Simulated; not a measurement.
# Calculations on HfO₂

Part 1: Vibrations

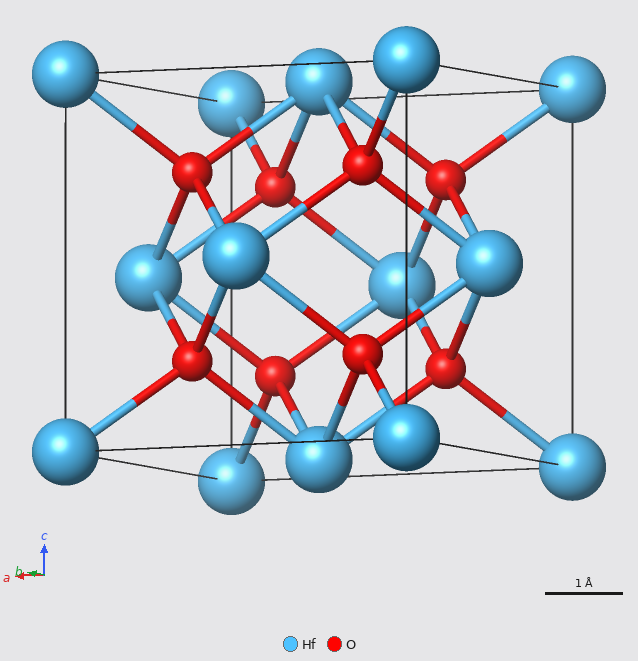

Lattice vibrations of solid HfO$_{2}$ relaxed at 15 GPa, at the zone centre. Style: ball-and-stick. Shown: the conventional cell (4 times the calculation's cell), from a free direction. Lengths and directions refer to the drawn axes.

These are results of DFT PBEsol, scalar-relativistic, plane waves, PAW, not measurements.

The input:
```yaml
crystal:
  lattice:
    - [0.0, 2.4794701493, 2.4794701493]
    - [2.4794701493, 0.0, 2.4794701493]
    - [2.4794701493, 2.4794701493, 0.0]
  atoms:
    - { symbol: Hf, position: [0.0, 0.0, 0.0] }
    - { symbol: O, position: [0.25, 0.25, 0.25] }
    - { symbol: O, position: [0.75, 0.75, 0.75] }
basis:
  ecutwfc: 420
kpoints:
  mp_grid: { grid: [8, 8, 8] }
hamiltonian:
  xc: pbesol
scf:
  occupations: { method: fixed }
output:
  eigenvalues: true
phonons:
  method: dfpt
  dielectric: true
  rigid_motions: translations
  eigenvectors: true
```

Run as
```bash
dft run input.yaml --threads 1 --pin off --max-ram 3072MiB --backend cpu --events-out ev --progress --plain --runs-dir out
```

Frequencies are those without the non-analytic (LO–TO) term.

> List the optical modes.

The calculation's cell holds 3 atoms, so there are 6 optical modes, in 2 levels. The optical modes span T₁u + T₂g. No level is unstable.

```tsv
level	symmetry	frequency (cm⁻¹)	activity
1	T₁u	287	infrared-active
2	T₂g	626	Raman-active
```

The displacement patterns (one member of each degenerate set):

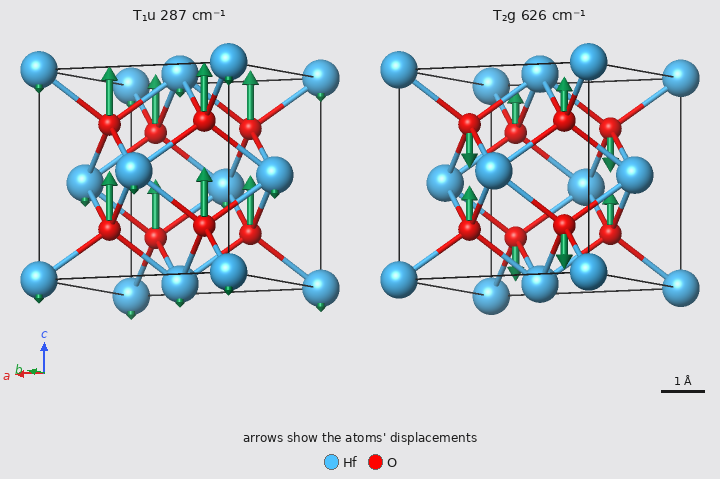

Part 2: Vibrations

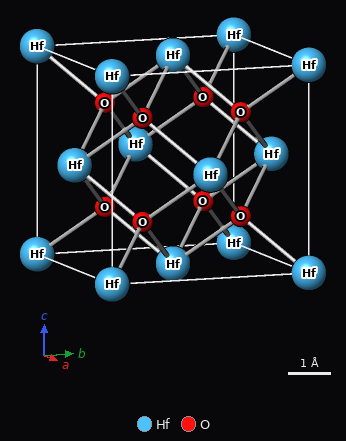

Lattice vibrations of a crystal of HfO₂ at 1.02 times its rest volume, at the zone centre. A ball-and-stick model of the conventional cell (4 times the calculation's cell), seen slightly off an axis. Lengths and directions refer to the drawn axes.

Computed with an electronic-structure code, DFT PBEsol, scalar-relativistic, plane waves, PAW.

Input
```yaml
crystal:
  lattice:
    - [0.0, 2.5385812875, 2.5385812875]
    - [2.5385812875, 0.0, 2.5385812875]
    - [2.5385812875, 2.5385812875, 0.0]
  atoms:
    - { symbol: Hf, position: [0.0, 0.0, 0.0] }
    - { symbol: O, position: [0.25, 0.25, 0.25] }
    - { symbol: O, position: [0.75, 0.75, 0.75] }
basis:
  ecutwfc: 420
kpoints:
  mp_grid: { grid: [8, 8, 8] }
hamiltonian:
  xc: pbesol
scf:
  occupations: { method: fixed }
output:
  eigenvalues: true
phonons:
  method: dfpt
  dielectric: true
  rigid_motions: translations
  eigenvectors: true
```

Command:
```bash
dft run input.yaml --threads 1 --pin off --max-ram 3072MiB --backend cpu --events-out ev --progress --plain --runs-dir out
```

Frequencies are those without the non-analytic (LO–TO) term.

### Which optical modes does it have, at what frequencies, and is it stable there?

The calculation's cell holds 3 atoms, so there are 6 optical modes, in 2 levels. The optical modes span T₁u + T₂g. No level is unstable.

```tsv
level	symmetry	frequency (cm⁻¹)	activity
1	T₁u	215	infrared-active
2	T₂g	563	Raman-active
```

The displacement patterns (one member of each degenerate set):

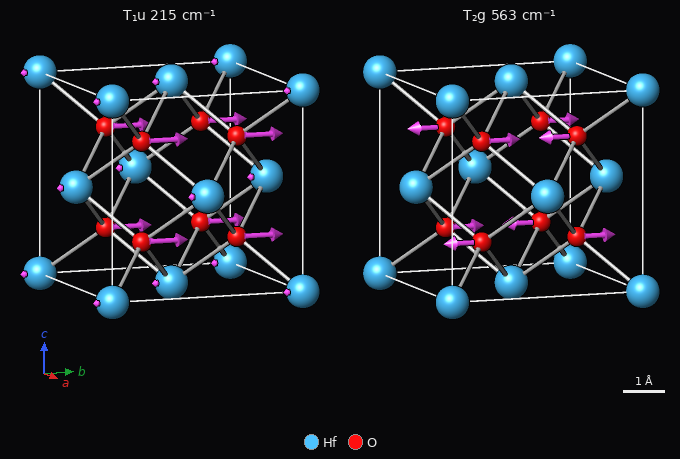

Part 3: One mode

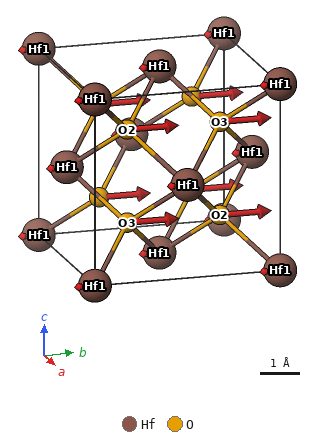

One vibrational mode of crystalline HfO₂ relaxed at 3 GPa at the zone centre. Displacements are drawn as red arrows; their common scale and sign are arbitrary. Style: ball-and-stick. Shown: the conventional cell (4 times the calculation's cell), slightly off an axis. Lengths and directions refer to the drawn axes.

Method: DFT PBEsol, scalar-relativistic, plane waves, PAW.

The input:
```yaml
crystal:
  lattice:
    - [0.0, 2.5125949979, 2.5125949979]
    - [2.5125949979, 0.0, 2.5125949979]
    - [2.5125949979, 2.5125949979, 0.0]
  atoms:
    - { symbol: Hf, position: [0.0, 0.0, 0.0] }
    - { symbol: O, position: [0.25, 0.25, 0.25] }
    - { symbol: O, position: [0.75, 0.75, 0.75] }
basis:
  ecutwfc: 420
kpoints:
  mp_grid: { grid: [8, 8, 8] }
hamiltonian:
  xc: pbesol
scf:
  occupations: { method: fixed }
output:
  eigenvalues: true
phonons:
  method: dfpt
  dielectric: true
  rigid_motions: translations
  eigenvectors: true
```

Run as
```bash
dft run input.yaml --threads 1 --pin off --max-ram 3072MiB --backend cpu --events-out ev --progress --plain --runs-dir out
```

Frequencies are those without the non-analytic (LO–TO) term.

Describe the mode and give its frequency.

Answer. This is the T₁u mode (triply degenerate; one member of the set is drawn) at 247 cm⁻¹, the lowest optical level, infrared-active by symmetry. The O sublattice moves against the Hf sublattice, along b; the kinetic energy is shared as O 85 %, Hf 15 %. Its infrared intensity is 79 (D/Å)²/amu for the set. The value is the transverse one; the longitudinal partner lies at 625 cm⁻¹.

Part 4: One mode

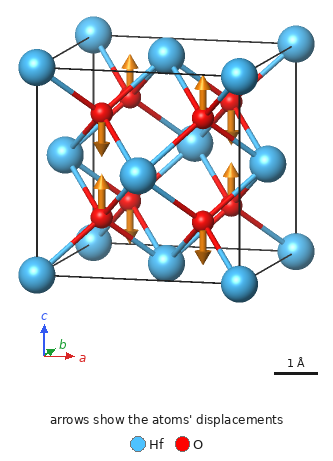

One vibrational mode of a crystal of HfO$_{2}$ relaxed at 8 GPa at the zone centre. The orange arrows are the displacements of the atoms (eigenvector over the root of the mass), of arbitrary overall length and sign. Style: ball-and-stick. Shown: the conventional cell (4 times the calculation's cell), slightly off an axis. Lengths and directions refer to the drawn axes.

All numbers below come from DFT PBEsol, scalar-relativistic, plane waves, PAW.

Input file:
```yaml
crystal:
  lattice:
    - [0.0, 2.4980876522, 2.4980876522]
    - [2.4980876522, 0.0, 2.4980876522]
    - [2.4980876522, 2.4980876522, 0.0]
  atoms:
    - { symbol: Hf, position: [0.0, 0.0, 0.0] }
    - { symbol: O, position: [0.25, 0.25, 0.25] }
    - { symbol: O, position: [0.75, 0.75, 0.75] }
basis:
  ecutwfc: 420
kpoints:
  mp_grid: { grid: [8, 8, 8] }
hamiltonian:
  xc: pbesol
scf:
  occupations: { method: fixed }
output:
  eigenvalues: true
phonons:
  method: dfpt
  dielectric: true
  rigid_motions: translations
  eigenvectors: true
```

Run as
```bash
dft run input.yaml --threads 1 --pin off --max-ram 3072MiB --backend cpu --events-out ev --progress --plain --runs-dir out
```

Frequencies are those without the non-analytic (LO–TO) term.

**What mode is this, and where does it lie in the spectrum?**

This is the T₂g mode (triply degenerate; one member of the set is drawn) at 75.0 meV, the highest optical level, Raman-active by symmetry. The Hf atoms stay at rest; atoms of one kind move against one another, with no net shift of their sublattice.

Part 5: Softest mode

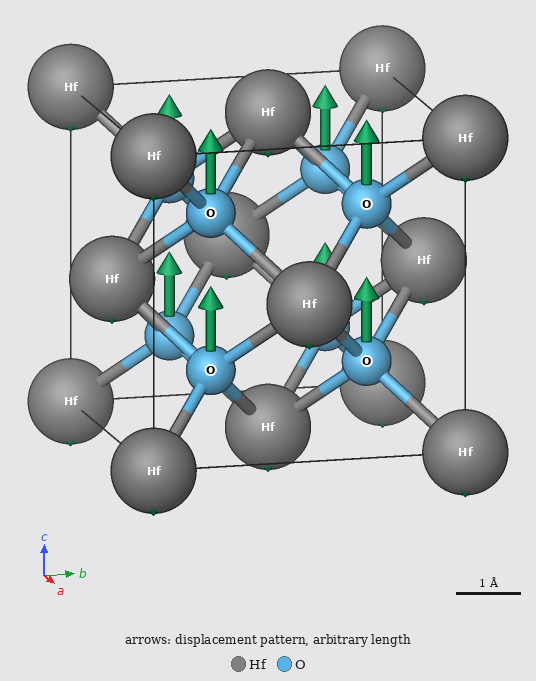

The lowest optical mode of crystalline HfO2, space group Fm-3m (No. 225), at the zone centre. The green arrows are the displacements of the atoms (eigenvector over the root of the mass), of arbitrary overall length and sign. Style: ball-and-stick. Shown: the conventional cell (4 times the calculation's cell), slightly off an axis. Lengths and directions refer to the drawn axes.

All numbers below come from DFT PBEsol, scalar-relativistic, plane waves, PAW. Settings: plane-wave cutoff 420 eV; k-point mesh 8 × 8 × 8; occupations fixed; no spin polarisation.

Frequencies are those without the non-analytic (LO–TO) term.

> Is this crystal at a minimum with respect to the drawn distortion?

Yes: this softest mode has a real frequency, and so have all others here. That speaks for this wave vector alone: the rest of the zone isn't judged here. This is the T₁u mode (triply degenerate; one member of the set is drawn) at 7.08 THz, the lowest optical level, infrared-active by symmetry. The O sublattice moves against the Hf sublattice, along c; the kinetic energy is shared as O 85 %, Hf 15 %. Its infrared intensity is 79 (D/Å)²/amu for the set. The value is the transverse one; the longitudinal partner lies at 617 cm⁻¹.

Part 6: Softest mode

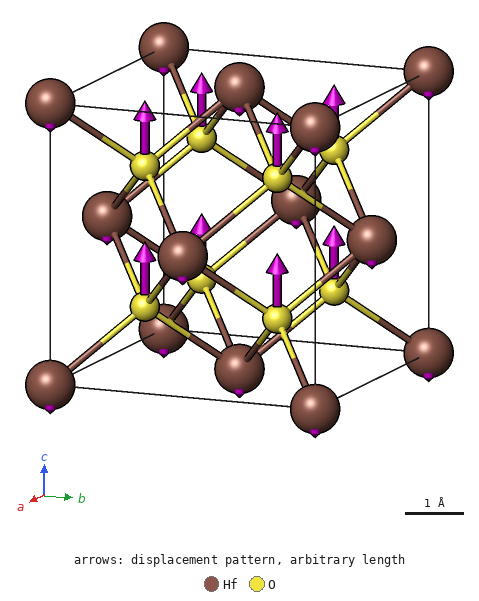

The lowest optical mode of crystalline HfO2 at 0.98 times its rest volume, space group Fm-3m (No. 225), at the zone centre. Displacements are drawn as purple arrows; their common scale and sign are arbitrary. Style: ball-and-stick. Shown: the conventional cell (4 times the calculation's cell), slightly off an axis. Lengths and directions refer to the drawn axes.

Computed with DFT PBEsol, scalar-relativistic, plane waves, PAW.

The input:
```yaml
crystal:
  lattice:
    - [0.0, 2.5049537348, 2.5049537348]
    - [2.5049537348, 0.0, 2.5049537348]
    - [2.5049537348, 2.5049537348, 0.0]
  atoms:
    - { symbol: Hf, position: [0.0, 0.0, 0.0] }
    - { symbol: O, position: [0.25, 0.25, 0.25] }
    - { symbol: O, position: [0.75, 0.75, 0.75] }
basis:
  ecutwfc: 420
kpoints:
  mp_grid: { grid: [8, 8, 8] }
hamiltonian:
  xc: pbesol
scf:
  occupations: { method: fixed }
output:
  eigenvalues: true
phonons:
  method: dfpt
  dielectric: true
  rigid_motions: translations
  eigenvectors: true
```

Command:
```bash
dft run input.yaml --threads 1 --pin off --max-ram 3072MiB --backend cpu --events-out ev --progress --plain --runs-dir out
```

Frequencies are those without the non-analytic (LO–TO) term.

### Is the structure stable against all modes at this point?

Yes: this softest mode has a real frequency, and so have all others here. That speaks for this wave vector alone: the rest of the zone isn't judged here. This is the T₁u mode (triply degenerate; one member of the set is drawn) at 257 cm⁻¹, the lowest optical level, infrared-active by symmetry. The O sublattice moves against the Hf sublattice, along c; the kinetic energy is shared as O 85 %, Hf 15 %. Its infrared intensity is 79 (D/Å)²/amu for the set. The value is the transverse one; the longitudinal partner lies at 632 cm⁻¹.

Run times: 6 timed runs behind this (PBEsol phonon) took 38 to 41 s of wall time each (median 39 s), on one thread of Arm Neoverse V1. The hosts were shared with other jobs. The program was a development build.
